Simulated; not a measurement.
## Run report: Ga23P24, single-point calculation (part 1 of 2)

- system: Ga23P24 (defect cell, 47 atoms in the cell)
- method: DFT, PBE, plane waves, PAW, spin-polarised

The structure derives from a Materials Project entry. Some settings of this run were made unusual or wrong on purpose.

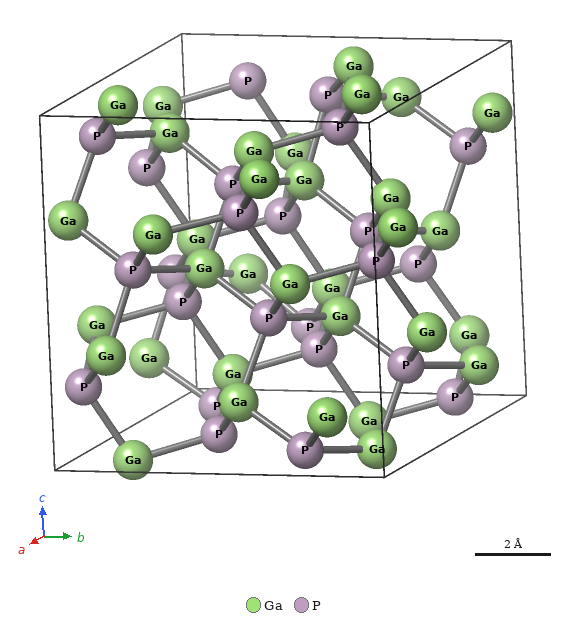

**Figure 1.** The structure (ball-and-stick view of the cell of the calculation, seen slightly off an axis). An atom can appear more than once, as a periodic image.

## Input
```yaml
crystal:
  lattice:
    - [7.7621949439, 0.0, -6.3938253771]
    - [-3.881097472, -6.7222580106, -6.3938253771]
    - [-3.881097472, 6.7222580106, -6.3938253771]
  atoms:
    - { symbol: Ga, position: [0.3294060955, 0.4987875756, 0.6730400001] }
    - { symbol: Ga, position: [0.002531346, 0.172012155, 0.3278615271] }
    - { symbol: Ga, position: [0.8397066667, 0.4960727622, 0.1654542423] }
    - { symbol: Ga, position: [0.4945281938, 0.1691980126, 0.8386788217] }
    - { symbol: Ga, position: [0.6667427975, 0.3333699993, 0.4997542069] }
    - { symbol: Ga, position: [0.3321209089, 0.0063733334, 0.1627394288] }
    - { symbol: Ga, position: [0.0053454883, 0.6611948604, 0.8358646793] }
    - { symbol: Ga, position: [0.1667033326, 0.8330875403, 0.5000761309] }
    - { symbol: Ga, position: [0.6664208736, 0.8334094642, 3.6666e-05] }
    - { symbol: Ga, position: [0.8328188033, -0.0005145301, 0.6661521366] }
    - { symbol: Ga, position: [0.4998468389, 0.6665135056, 0.3331801722] }
    - { symbol: Ga, position: [0.8387640653, 0.1681330174, -0.0039888201] }
    - { symbol: Ga, position: [0.0014663507, 0.3293445133, 0.6720973986] }
    - { symbol: Ga, position: [0.6668799302, 0.0009070649, 0.3324026145] }
    - { symbol: Ga, position: [0.4967217902, 0.3306221674, 0.1628041881] }
    - { symbol: Ga, position: [0.1626778466, 0.005430732, 0.8347996841] }
    - { symbol: Ga, position: [0.333137822, 0.1666609809, 0.5010253603] }
    - { symbol: Ga, position: [-5.6857e-06, 0.8343586936, 0.1664711553] }
    - { symbol: Ga, position: [0.6676920269, 0.4998044886, 0.8333276476] }
    - { symbol: Ga, position: [0.8342403982, 0.6657359479, 0.5002132636] }
    - { symbol: Ga, position: [0.3294708548, 0.6633884568, -0.002711166] }
    - { symbol: Ga, position: [0.4990692812, 0.8335465969, 0.6675737315] }
    - { symbol: Ga, position: [0.1639555007, 0.4961375214, 0.3300551235] }
    - { symbol: P, position: [0.0499767457, 0.2166434123, 0.883310079], spin: 0.75 }
    - { symbol: P, position: [0.2080129757, 0.375522562, 0.5421345391] }
    - { symbol: P, position: [0.8757139493, 0.0435394257, 0.207901014] }
    - { symbol: P, position: [0.7088012057, 0.3746796423, 0.0421892287] }
    - { symbol: P, position: [0.3745676807, 0.042380616, 0.7102060924] }
    - { symbol: P, position: [0.5414897125, 0.2093151937, 0.3744938586] }
    - { symbol: P, position: [0.2088558953, 0.8754678724, 0.041346309] }
    - { symbol: P, position: [0.8768727591, 0.5412343473, 0.7090472827] }
    - { symbol: P, position: [0.042648527, 0.7078271919, 0.3748230458] }
    - { symbol: P, position: [0.5411605252, 0.7081563791, 0.8759818604] }
    - { symbol: P, position: [0.7082594023, 0.874926069, 0.5415927356] }
    - { symbol: P, position: [0.3758248076, 0.5424914743, 0.2091581409] }
    - { symbol: P, position: [0.0521362431, 0.3733870296, 0.1941655477], spin: 0.75 }
    - { symbol: P, position: [0.206720363, 0.527498881, 0.8854695764], spin: 0.75 }
    - { symbol: P, position: [0.8767931577, 0.2088544025, 0.5406974595] }
    - { symbol: P, position: [0.7107462274, 0.5417361265, 0.3742054555] }
    - { symbol: P, position: [0.3608322144, 0.2188029097, 0.0400536963], spin: 0.75 }
    - { symbol: P, position: [0.5417903783, 0.3754184849, 0.7089605548] }
    - { symbol: P, position: [0.2087518183, 0.0422938881, 0.3751237116] }
    - { symbol: P, position: [0.8756272215, 0.708457045, 0.0420851516] }
    - { symbol: P, position: [0.0421877358, 0.8740307928, 0.710126491] }
    - { symbol: P, position: [0.5408721222, 0.8774128941, 0.2084027932] }
    - { symbol: P, position: [0.7073641261, 0.0434598243, 0.8755210692] }
    - { symbol: P, position: [0.3750694598, 0.7075387888, 0.5440795607] }
  host:
    lattice:
      - [3.881097472, 0.0, 0.0]
      - [-1.940548736, 3.3611290053, 0.0]
      - [0.0, 0.0, 6.3938253771]
    atoms:
      - { symbol: Ga, position: [0.6666666667, 0.3333333333, 0.4999503391] }
      - { symbol: Ga, position: [0.3333333333, 0.6666666667, -4.96609e-05] }
      - { symbol: P, position: [0.6666666667, 0.3333333333, 0.8740496609] }
      - { symbol: P, position: [0.3333333333, 0.6666666667, 0.3740496609] }
basis:
  ecutwfc: 420
  xc_grid: 2
kpoints:
  mp_grid: { grid: [2, 2, 2], shift: [0.5, 0.5, 0.5] }
hamiltonian:
  xc: pbe
scf:
  occupations: { method: methfessel_paxton, width: 5.0 }
  max_iter: 100
output:
  forces: true
  eigenvalues: true
magnetization:
  spin_polarized: true
```

Run as:
```bash
dft run input.yaml --threads 4 --pin off --max-ram 10240MiB --backend cpu --events-out ev --progress --plain --runs-dir out
```

## The program's output
```
band count auto-derived: 604 (N_el = 419.0; filled up to band 210; 258 by the electrons, moments and atoms)
Engine: dft, x86_64-unknown-linux-gnu
Pseudopotentials: kind: paw
Pseudopotential: Ga, paw, valence charge 13, recommended cutoff 420 eV (normal), Ga.paw
Pseudopotential: P, paw, valence charge 5, recommended cutoff 420 eV (normal), P.paw
Functional definition: PBE
  parameter kappa = 0.804
  parameter beta = 0.06672455060314922
  exchange = pbe_x(kappa = kappa, mu = beta*pi^2/3)
  correlation = pbe_c(beta = beta)
Crystal: 47 atoms, lattice volume = 1000.879 Å³
Basis set: ecut = 420 eV, 19509 PW (Γ), exchange–correlation on 144×144×144 points (8 copies of the dense FFT grid, shifted against one another)
Bands: 604, of which v1, the nominal top of the filled ones, is band 210 counted from 1 (209 counted from 0)
Symmetry: 3 space group operations
Space group: R3 (ITA 146), of the structure as read, at distance tolerance 1.0e-4 Å
Magnetic group: BNS 146.10 (UNI 1240), of the structure as read, at distance tolerance 1.0e-4 Å
k-points: 2 of 8 (time reversal used)
Non-local potential: Ga, projectors of the file, l = 0: 2, l = 1: 2, l = 2: 3, l = 3: 1
Non-local potential: P, projectors of the file, l = 0: 2, l = 1: 2, l = 2: 2
PAW form: soft (Blöchl's): semilocal exchange-correlation on the pseudo side does not see the compensation charge
PAW one-centre angular grid: Ga, 590 points (default); XC on 64 Gauss nodes
PAW one-centre angular grid: P, 110 points (default); XC on 64 Gauss nodes
Initial density: superposition of atomic densities (chi_scale 0.1, normalization cell)
Starting moments: Σ|m| = 3 μB on 4 of 47 sites
Initial wavefunctions: pseudopotential atomic-orbital guess
Functional: x = pbe(κ = 0.804, μ = 0.2195149727645171), c = pbe(β = 0.06672455060314922)
SCF iter   1: F=—  HF=-105143.732110 eV  |F-HF|=—  |Δ(HF+E_count)|=         —  Δρ=1.87e-2 (↑1.74e-2 ↓1.87e-2)  dr2=1.41e1  dr2_m=1.78e-1  M=0.707 μB ∫|m|=0.781 μB  β_m=0.30  ethr=3.10e-3  ⟨swp⟩=9.2  Hψ=15574  notcnv=0
preconditioner: auto → Kerker (q_TF=auto, 2.360 Å⁻¹)  [metal: Δε(μ)=1.611 eV  Ē_g=24.013 eV  σ=5.000 eV  W_gap=0.27  n_scr=220 (ndim 8)  ℏωp=24.0 eV  f_vac=0.000  D(μ)=18.04/eV (n_scr^D=92)]
spin=Collinear: Kerker preconditioning applied to the charge; magnetization (m = ρ↑ − ρ↓) channel mixes plain (no charge-response kernel on spin).
SCF iter   2: F=—  HF=-105141.927773 eV  |F-HF|=—  |Δ(HF+E_count)|=    1.80e0  S|Δr|=    0.00e0  Δρ=1.42e-2 (↑1.32e-2 ↓1.42e-2)  dr2=7.64e0  dr2_m=1.07e-1  M=0.544 μB ∫|m|=0.613 μB  β_m=0.30  ethr=3.10e-3  ⟨swp⟩=1.0  Hψ=2780  notcnv=0
SCF iter   3: F=—  HF=-105140.361966 eV  |F-HF|=—  |Δ(HF+E_count)|=    1.57e0  S|Δr|=    0.00e0  Δρ=4.11e-3 (↑3.99e-3 ↓4.11e-3)  dr2=4.26e-1  dr2_m=6.46e-2  M=0.418 μB ∫|m|=0.489 μB  β_m=0.30  ethr=1.82e-3  ⟨swp⟩=1.0  Hψ=2416  notcnv=0
SCF iter   4: F=—  HF=-105140.349160 eV  |F-HF|=—  |Δ(HF+E_count)|=   1.28e-2  S|Δr|=    0.00e0  Δρ=2.66e-3 (↑2.66e-3 ↓2.63e-3)  dr2=1.26e-1  dr2_m=3.94e-2  M=0.324 μB ∫|m|=0.374 μB  β_m=0.30  ethr=1.02e-4  ⟨swp⟩=2.0  Hψ=3115  notcnv=0
SCF iter   5: F=—  HF=-105140.396380 eV  |F-HF|=—  |Δ(HF+E_count)|=   4.72e-2  S|Δr|=    0.00e0  Δρ=1.89e-3 (↑1.87e-3 ↓1.89e-3)  dr2=3.79e-2  dr2_m=2.40e-2  M=0.251 μB ∫|m|=0.295 μB  β_m=0.30  ethr=3.01e-5  ⟨swp⟩=2.0  Hψ=2643  notcnv=0
SCF iter   6: F=—  HF=-105140.424897 eV  |F-HF|=—  |Δ(HF+E_count)|=   2.85e-2  S|Δr|=    0.00e0  Δρ=1.44e-3 (↑1.35e-3 ↓1.44e-3)  dr2=1.45e-2  dr2_m=1.46e-2  M=0.195 μB ∫|m|=0.233 μB  β_m=0.30  ethr=9.05e-6  ⟨swp⟩=2.0  Hψ=3634  notcnv=0
SCF iter   7: F=—  HF=-105140.440877 eV  |F-HF|=—  |Δ(HF+E_count)|=   1.60e-2  S|Δr|=    0.00e0  Δρ=1.00e-3 (↑9.87e-4 ↓1.00e-3)  dr2=5.64e-4  dr2_m=8.89e-3  M=0.151 μB ∫|m|=0.185 μB  β_m=0.30  ethr=3.46e-6  ⟨swp⟩=2.0  Hψ=4114  notcnv=0
Mixer restart at iter 7: flushing history
spin-set hold released at iteration 7 (site moments contracting): the magnetisation degrees of freedom join the quasi-Newton model from the next iteration; the mixer history was flushed
SCF iter   8: F=—  HF=-105140.447061 eV  |F-HF|=—  |Δ(HF+E_count)|=   6.18e-3  S|Δr|=    0.00e0  Δρ=7.88e-4 (↑7.74e-4 ↓7.88e-4)  dr2=4.70e-4  dr2_m=5.44e-3  M=0.118 μB ∫|m|=0.147 μB  β_m=0.65  ethr=1.35e-7  ⟨swp⟩=3.0  Hψ=4958  notcnv=0
SCF iter   9: F=—  HF=-105140.457282 eV  |F-HF|=—  |Δ(HF+E_count)|=   1.02e-2  S|Δr|=    0.00e0  Δρ=1.03e-4 (↑1.03e-4 ↓1.02e-4)  dr2=9.35e-5  dr2_m=5.94e-5  M=0.010 μB ∫|m|=0.020 μB  β_m=0.57  ethr=1.12e-7  ⟨swp⟩=3.0  Hψ=4256  notcnv=0
SCF iter  10: F=—  HF=-105140.457676 eV  |F-HF|=—  |Δ(HF+E_count)|=   3.94e-4  S|Δr|=    0.00e0  Δρ=3.03e-5 (↑2.92e-5 ↓3.03e-5)  dr2=1.67e-5  dr2_m=5.76e-6  M=0.001 μB ∫|m|=0.007 μB  β_m=0.78  ethr=2.23e-8  ⟨swp⟩=2.0  Hψ=3570  notcnv=0
SCF iter  11: F=—  HF=-105140.457707 eV  |F-HF|=—  |Δ(HF+E_count)|=   3.12e-5  S|Δr|=    0.00e0  Δρ=1.16e-5 (↑1.07e-5 ↓1.16e-5)  dr2=5.82e-6  dr2_m=4.25e-7  M=0.000 μB ∫|m|=0.002 μB  β_m=0.89  ethr=3.99e-9  ⟨swp⟩=2.5  Hψ=4301  notcnv=0
SCF iter  12: F=—  HF=-105140.457712 eV  |F-HF|=—  |Δ(HF+E_count)|=   5.21e-6  S|Δr|=    0.00e0  Δρ=3.29e-6 (↑3.06e-6 ↓3.29e-6)  dr2=9.15e-7  dr2_m=1.24e-8  M=-0.000 μB ∫|m|=0.000 μB  β_m=0.95  ethr=1.39e-9  ⟨swp⟩=2.0  Hψ=3648  notcnv=0
SCF iter  13: F=—  HF=-105140.457713 eV  |F-HF|=—  |Δ(HF+E_count)|=   5.80e-7  S|Δr|=    0.00e0  Δρ=1.31e-6 (↑1.31e-6 ↓1.26e-6)  dr2=1.95e-7  dr2_m=2.21e-9  M=-0.000 μB ∫|m|=0.000 μB  β_m=0.97  ethr=2.18e-10  ⟨swp⟩=2.2  Hψ=3622  notcnv=0
SCF iter  14: F=-105140.457713 eV  HF=-105140.457713 eV  |F-HF|=1.36e-8  |Δ(HF+E_count)|=   7.02e-8  S|Δr|=    0.00e0  Δρ=5.02e-7 (↑4.95e-7 ↓5.02e-7)  dr2=1.16e-8  dr2_m=1.73e-10  M=0.000 μB ∫|m|=0.000 μB  ethr=2.39e-11  ⟨swp⟩=8.2  Hψ=7249  notcnv=0
SCF 1 converged in 14 iterations: F = -105140.457713 eV  dr2 = 1.16e-8
  greatest PAW one-centre occupation: 0.994 electrons in one spin orbital (limit 2), on the Ga atom at site 11 (counted from 0), in its partial waves of l = 2
```

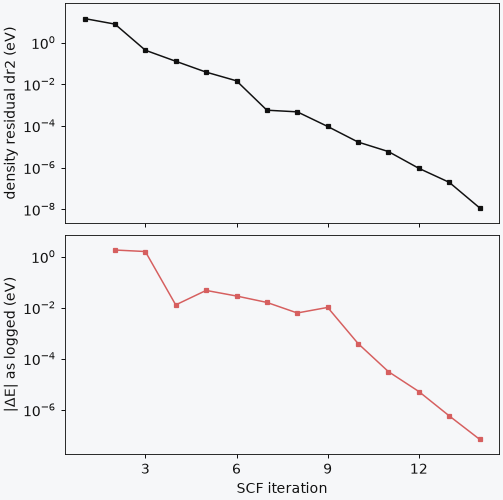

**Figure 2.** Convergence of the self-consistent field: density residual dr2 and size of the energy change against the SCF iteration. The residual falls at every step.

```
WARN: the starting moments were not kept: the SCF closed with an absolute magnetisation of 4.5e-5 μB, where they sum to 3 μB in size (4 sites). That is at most 0.1 of that sum. Measured as dr2_m measures the in/out step, that magnetisation stands 3.5e-11 eV from none, at or under the dr2_threshold of 1.0e-7 eV: it is no larger than a step whose dr2_m would equal this threshold. The system may hold no moment; this SCF shows only that its start led to no more than that. To try another start: raise the starting moments (crystal.atoms[].spin, magnetization.per_species, magnetization.initial_magnetization, or on a non-collinear deck that types none of these the spinor_matrix: blocks that start its atoms; where the total moment is fixed, keep their sum and leave initial_magnetization as it is; typed ones take the place of any that the run laid by itself, positive ones on a crystal's lanthanoids without a Hubbard term where scf.initial_density.shell_occupations: [] is typed) or, if the notice of its spin-set hold's release reads "site moments contracting" or "site moments show no strong build", lengthen the hold (scf.mixing.spin_hold: { on: { confirm: 4 } }). Each may lead to a state that holds a moment. A second SCF, from the converged charge density, with the starting moments and any scf.initial_density.shell_occupations laid on it anew, would have followed, and was not run: the deck does not ask for one (magnetization.retry_lost_moments is false, the default). To let it run, set magnetization.retry_lost_moments: true and run the deck again, where that key's refused combinations let it; where memory then withholds it, that run's warning says so.
this state was not tested for a lower state beside it, because cold or Methfessel-Paxton smearing, or corrected tetrahedra, fill the levels in a way that the test cannot read (fill_not_monotonic; see scf.lower_state_search)
SCF converged after 14 iterations
Magnetization: 0.0000 μB (209.5000 up, 209.5000 down)
Absolute magnetization: 0.0000 μB (∫|ρ↑−ρ↓|, with the PAW one-centre terms)
Spin contamination: 0.0000 ħ² per cell (⟨S²⟩ above its minimum at these occupations)
Per-site moments (μB) at R_I (Å): [(3.319162997627832e-7, 0.9817293729857473), (3.292118844877517e-7, 0.9805678462098388), (3.3191629976238454e-7, 0.9817293729857468), (3.2921188445714217e-7, 0.9805678462098382), (-4.730389341873689e-10, 0.9845212172488127), (3.319162996157333e-7, 0.9817293729857468), (3.292118843920554e-7, 0.9805678462098385), (-4.730388621172142e-10, 0.9845212172488129), (-4.730389823186439e-10, 0.9845212172488127), (8.009589706792443e-9, 0.9855586853355971), (8.883835758273563e-9, 0.9813068236687206), (3.3495676436679967e-7, 0.9783214211372809), (3.3495676458944556e-7, 0.9783214211372814), (-2.2306063643722074e-9, 0.9826589331649984), (3.1716290303256393e-7, 0.9793525191987562), (3.349567644752328e-7, 0.9783214211372809), (-2.9163288590014684e-9, 0.9828688522595235), (-2.9163287737757545e-9, 0.982868852259523), (-2.916328872828556e-9, 0.9828688522595235), (-2.2306062660820133e-9, 0.9826589331649986), (3.171629031111463e-7, 0.9793525191987562), (-2.2306064283847736e-9, 0.9826589331649986), (3.1716290321956646e-7, 0.9793525191987572), (-1.434021262795286e-6, 0.9783214211372809), (-2.289722440735231e-7, 0.9829186356635243), (-1.0852920517115351e-7, 0.982868852259523), (-2.2897224413542607e-7, 0.9829186356635247), (-1.085292052405919e-7, 0.9828688522595235), (-7.79599741375515e-8, 0.9826589331649984), (-2.2897224406932497e-7, 0.9829186356635249), (-1.0852920515088565e-7, 0.9828688522595235), (-7.795997419766818e-8, 0.9826589331649986), (-7.79599742075201e-8, 0.9826589331649986), (4.748936315261159e-8, 0.9855586853355971), (-1.8856851798637441e-7, 0.9813068236687206), (-1.4799089538568782e-6, 0.9793525191987572), (-1.4799089537428716e-6, 0.9793525191987562), (-2.4779935517578535e-7, 0.9858953793924127), (-8.900723090114812e-8, 0.9845212172488127), (-1.4799089539180636e-6, 0.9793525191987562), (-1.0932130012142735e-7, 0.9846588927292201), (-1.0932130025110818e-7, 0.9846588927292205), (-1.0932130023512747e-7, 0.9846588927292205), (-2.4779935503473303e-7, 0.9858953793924125), (-8.900723095102433e-8, 0.9845212172488127), (-2.4779935521384376e-7, 0.9858953793924127), (-8.900723084455834e-8, 0.9845212172488129)]
Free energy (F): -105140.457713 eV
Harris-Foulkes:  -105140.457713 eV  (|F-HF|=1.36e-8)
Internal energy: -105158.865662 eV  (E = F + TS)
E sigma→0 (E₀):  -105145.059700 eV
Entropy (-TS):   18.407949 eV (391.658 meV/atom)
Fermi energy:    7.172440 eV
--- Per-component energies (eV) ---
  E_band       = -1556.973452
  E_kinetic    = 4309.442237
  E_local      = -52073.266471  (includes V_loc(G=0)·N_el)
  E_nonlocal   = 10560.487727
  E_hartree    = 24000.084032
  E_xc         = -3057.848615
  E_vxc        = -2780.281995  (∫ρ·V_xc dr)
  E_paw        = -59369.989332  (= ΣΔE_a)
  E_vpaw       = -9573.519419  (= ΣTr[D̂ρ^β])
  E_aug_tail   = -0.002381  (compensation charges beyond the density's cutoff)
  E_ewald      = -29527.772859
  E_smearing   = 18.407949  (= −TS)
  E_closure    = -0.000000  (closes the sum)
  Σ components = -105140.457713   (vs F -105140.457713, Δ=0.00e0)
```

The run behind this (47 atoms in its input) took 78 s on 4 threads of virtual AMD Turin (Zen 5), with a peak memory of 6.1 GiB. The machine was shared, so the time is rough. The program was a development build.
